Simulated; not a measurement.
# Calculations on CsI and related structures

Part 1: Relaxation

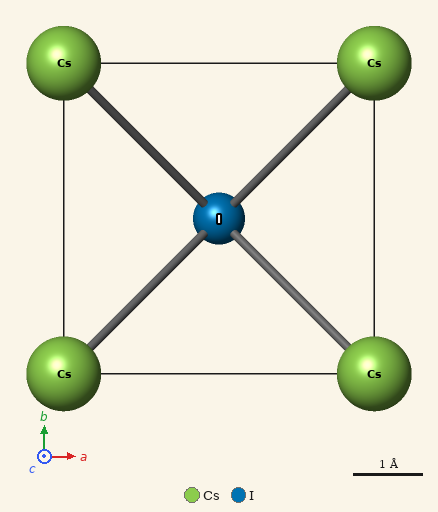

Solid CsI (set up in Pm-3m), before the relaxation. The picture is a ball-and-stick view of the cell of the calculation, seen along the c axis.

Theory: DFT PBEsol, scalar-relativistic, plane waves, PAW.

Input
```yaml
crystal:
  lattice:
    - [4.5667, 0.0, 0.0]
    - [0.0, 4.5667, 0.0]
    - [0.0, 0.0, 4.5667]
  atoms:
    - { symbol: Cs, position: [0.0, 0.0, 0.0] }
    - { symbol: I, position: [0.5, 0.5, 0.5] }
basis:
  ecutwfc: 420
kpoints:
  mp_grid: { grid: [6, 6, 6] }
hamiltonian:
  xc: pbesol
scf:
  occupations: { method: gaussian, width: 0.02 }
output:
  forces: true
  stress: true
  eigenvalues: true
relax:
  adjacent_minimum: "off"
  f_tol: 0.005
  max_steps: 80
  cell: { stress_tol: 0.05 }
```

Launched with:
```bash
dft run input.yaml --threads 4 --pin off --max-ram 9216MiB --backend cpu --events-out ev --progress --plain --runs-dir out
```

> Where does the relaxation end?

The energy falls by 2.7 meV per atom in 2 accepted moves (3 points after the start). All forces vanish by symmetry, so only the cell relaxes. Pressure: −0.45 GPa at the start and 0.03 GPa at the end. The SCF was repeated once at an unchanged geometry on a basis and grid sized afresh for the cell, which shifted the energy by 0.1 meV per atom at most. The atoms keep their places relative to the cell (all moves are under 0.005 Å). The drawn cell changes as follows: a = b = c 4.567 → 4.503 Å (−1.4 %); the volume changes by −4.1 %. Some distances before and after: Cs1–I2 3.955 → 3.900 Å. The space group stays Pm-3m (No. 221).

After the run, drawn alike:

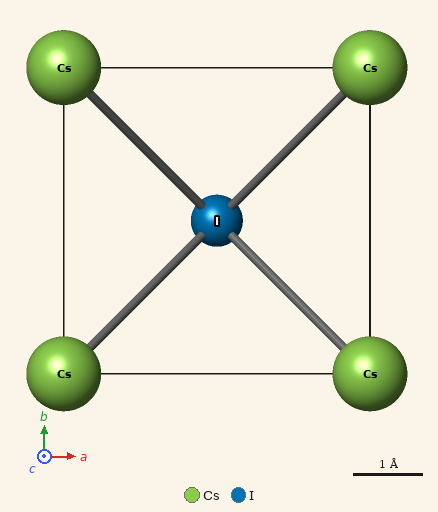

Part 2: Relaxation

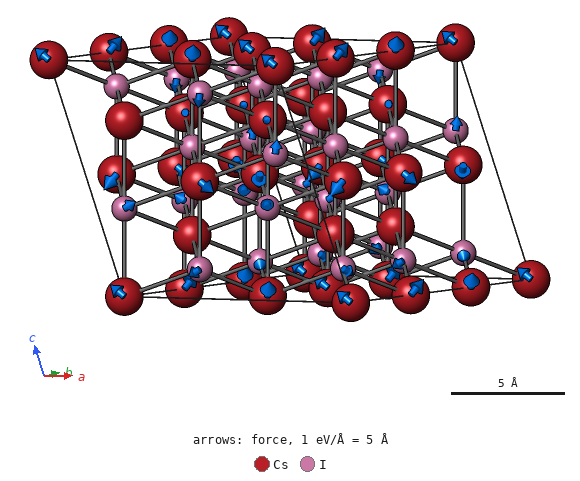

Starting geometry of a defect cell of composition Cs11I12 (cell charge −1) with the computed forces as blue arrows. A ball-and-stick model of the conventional cell (2 times the calculation's cell), seen from a free direction. Lengths and directions refer to the drawn axes.

Case: Cs vacancy, atoms relaxed.

Computed with DFT PBEsol, scalar-relativistic, plane waves, PAW.

Input
```yaml
crystal:
  lattice:
    - [-4.5033237172, 4.5033237172, 9.0066474345]
    - [-9.0066474345, -4.5033237172, 4.5033237172]
    - [4.5033237172, -4.5033237172, 9.0066474345]
  atoms:
    - { symbol: Cs, position: [0.5, 0.0, 0.5] }
    - { symbol: Cs, position: [0.75, 0.0, 0.75] }
    - { symbol: Cs, position: [0.0, 0.0, 0.0] }
    - { symbol: Cs, position: [0.9166666667, 0.6666666667, 0.25] }
    - { symbol: Cs, position: [0.1666666667, 0.6666666667, 0.5] }
    - { symbol: Cs, position: [0.4166666667, 0.6666666667, 0.75] }
    - { symbol: Cs, position: [0.6666666667, 0.6666666667, 0.0] }
    - { symbol: Cs, position: [0.5833333333, 0.3333333333, 0.25] }
    - { symbol: Cs, position: [0.8333333333, 0.3333333333, 0.5] }
    - { symbol: Cs, position: [0.0833333333, 0.3333333333, 0.75] }
    - { symbol: Cs, position: [0.3333333333, 0.3333333333, 0.0] }
    - { symbol: I, position: [0.9583333333, 0.3333333333, 0.125] }
    - { symbol: I, position: [0.2083333333, 0.3333333333, 0.375] }
    - { symbol: I, position: [0.4583333333, 0.3333333333, 0.625] }
    - { symbol: I, position: [0.7083333333, 0.3333333333, 0.875] }
    - { symbol: I, position: [0.625, 0.0, 0.125] }
    - { symbol: I, position: [0.875, 0.0, 0.375] }
    - { symbol: I, position: [0.125, 0.0, 0.625] }
    - { symbol: I, position: [0.375, 1.0, 0.875] }
    - { symbol: I, position: [0.2916666667, 0.6666666667, 0.125] }
    - { symbol: I, position: [0.5416666667, 0.6666666667, 0.375] }
    - { symbol: I, position: [0.7916666667, 0.6666666667, 0.625] }
    - { symbol: I, position: [0.0416666667, 0.6666666667, 0.875] }
total_charge: -1
basis:
  ecutwfc: 420
kpoints:
  mp_grid: { grid: [2, 2, 2] }
hamiltonian:
  xc: pbesol
scf:
  occupations: { method: gaussian, width: 0.05 }
output:
  forces: true
  stress: true
  eigenvalues: true
  write_density: true
  write_potential: true
  elf: true
  volumetric_format: npy
relax:
  adjacent_minimum: "off"
  f_tol: 0.02
  max_steps: 50
```

Run as
```bash
dft run input.yaml --threads 4 --pin off --max-ram 9216MiB --backend cpu --events-out ev --progress --plain --runs-dir out
```

> What follows when this structure is relaxed?

It isn't relaxed: the largest force vector, on Cs atoms, is 0.20 eV/Å. The atoms end up moving mostly along the starting forces (cosine between the two patterns 0.95). The largest moves, 0.22 Å, are those of Cs1 and Cs3. Cs3 goes along [−1 0 1]. By element the largest moves are Cs 0.22 Å, I 0.15 Å. The lattice vectors keep their values. Among the contacts that change: Cs1–I14 3.900 → 4.037 Å, Cs11–I15 3.900 → 4.025 Å, Cs11–I14 3.900 → 4.005 Å, Cs11–I19 3.900 → 3.820 Å. After 2 accepted moves (3 points after the start) the energy has fallen by 0.194 eV per cell of the calculation. The largest force component goes from 0.2 to 0.016 eV/Å. 1 step only repeated the SCF at the same geometry.

Limits of the set-up: the cell is charged, on a uniform background, and energies carry no finite-size correction.

Part 3: Path

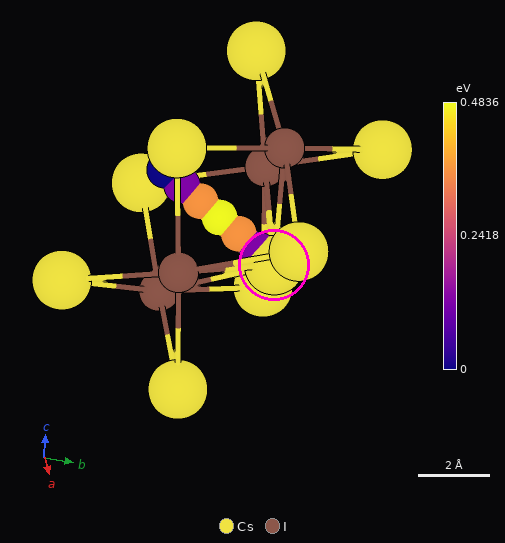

A search for the minimum-energy path of a defect cell of composition Cs$_{11}$I$_{12}$ (cell charge −1) with a Cs vacancy (23 atoms in the cell) by the nudged elastic band. Images are numbered from 0 (start) to 6 (end). The start is drawn whole; smaller spheres mark the moving atoms (Cs) in the later images, joined by lines and coloured by the energy of the image relative to the start. The picture is a ball-and-stick view of the atoms within 5.0 Å of the middle of the path, seen from a free direction. The moving atom is ringed, with any periodic copies. Bonds to atoms that aren't drawn are left out.

The calculation used an electronic-structure code, DFT PBEsol, scalar-relativistic, plane waves, PAW. Settings: plane-wave cutoff 420 eV; k-point mesh 2 × 2 × 2; Gaussian smearing 0.05 eV; 5 movable images; no climbing image; force threshold 0.05 eV/Å; iteration limit 60.

Q: Describe the path and its energy.

A: It is a vacancy jump: a nearby atom moves into the empty site and leaves its own site empty. A Cs atom travels furthest, 4.08 Å from end to end, roughly along [−1 −3 2], on a straight line. At the highest image its nearest neighbour (I) is 3.51 Å away, against 3.82 Å at the start, and the surrounding atoms stand up to 0.23 Å off the mean of their end positions. The two ends have the same energy, and the highest point, image 3, lies 0.48 eV above the start. The band converged in 3 iterations. The largest component of the band force went from 0.54 to 0.034 eV/Å. No image climbed, so unless symmetry puts the highest image on the saddle point, the true maximum along this path can be higher.

Limits of the set-up: the cell is charged, on a uniform background, and energies carry no finite-size correction.

The run took roughly 21 core-minutes on a shared host.
